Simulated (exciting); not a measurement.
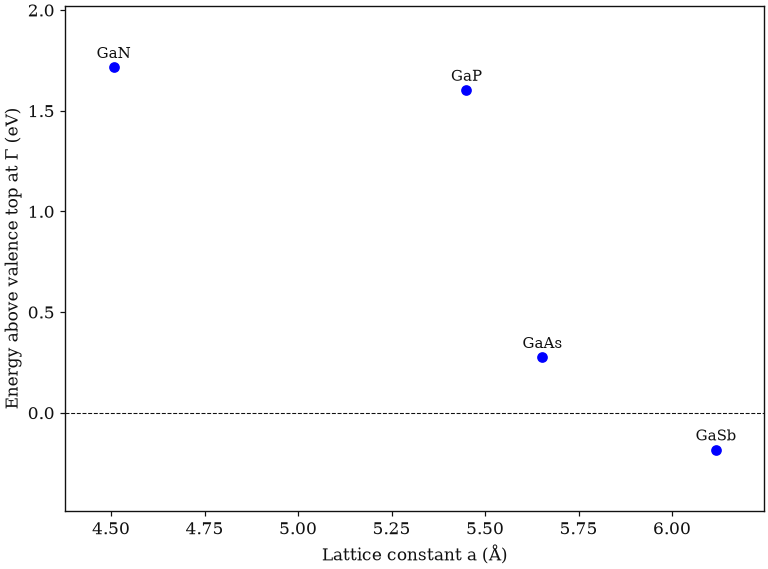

Lowest conduction level at Γ, counted from the valence-band top at Γ, for four zincblende crystals against the lattice constant, each in its database cell. A negative value at Γ means that the s-like level, then filled, lies under the p-like triplet: the bands are inverted and there is no gap. All by exciting with LDA, without spin-orbit coupling, no moments; potentials: all-electron LAPW+lo, shipped species files, valence relativity iora*.

Question: How does the value at Γ change from N to Sb?

Answer: GaN 1.72, GaP 1.60, GaAs 0.28 and GaSb −0.18 eV: it falls at each step to the heavier element.

| compound | a (Å) | k mesh | Γ (eV) | smallest gap found (eV) |
| --- | --- | --- | --- | --- |
| GaN | 4.507 | 9×9×9 | 1.72 | 1.72 |
| GaP | 5.451 | 8×8×8 | 1.60 | 1.49 |
| GaAs | 5.654 | 7×7×7 | 0.28 | 0.28 |
| GaSb | 6.118 | 8×8×8 | −0.18 | none |

Spin-orbit coupling is left out, which matters for Sb and As. LDA, GGA and most meta-GGA functionals understate gaps. The usual form of GaN is wurtzite. GaP: measured GaP has its conduction bottom near X; the order of its valleys hangs on the functional and the volume. Measured GaSb has a positive gap at its own volume; this functional understates it. The cells aren't all at rest for this functional, so they lie at different pressures. In GaP the smallest gap lies off the points plotted.

Run times: 4 timed runs behind this (inputs of 2 atoms) took 44 s to 13 min of wall time each, on one thread of various AMD EPYC and Arm Neoverse processors. Of these: LDA single point, 2.2 min; LDA band structure, 13 min. Launch command: `OMP_NUM_THREADS=1 exciting_smp`. Each time covers all that its run computed. The hosts were shared with other jobs.
